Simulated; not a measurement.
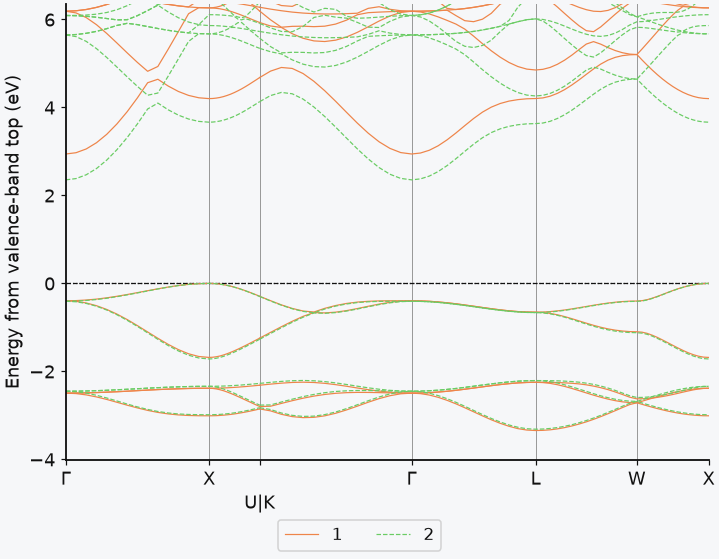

Band structures of K₂NaAlH₆, space group Fm-3m (No. 225), 10 atoms in the cell, by two methods on the same cell. Each is counted from its own valence-band top.

Which curve is which? The methods: PBE, r2SCAN.

Answer. 1 is r2SCAN; 2 is PBE. r2SCAN gives a gap of 2.94 eV along the path and PBE gives a gap of 2.35 eV along the path.

Settings. r2SCAN: DFT r2SCAN, scalar-relativistic, plane waves, PAW, no spin polarisation, 6×6×6 k mesh, 500 eV cutoff, Gaussian smearing of 0.02 eV. PBE: DFT PBE, scalar-relativistic, plane waves, PAW, no spin polarisation, 6×6×6 k mesh, 420 eV cutoff.

Cost: of two timed runs behind this (inputs of 10 atoms), the shorter needed 40 s of wall time and the longer 51 s, on 2 threads of Arm Neoverse V1. The hosts were shared, and the program was a development build.
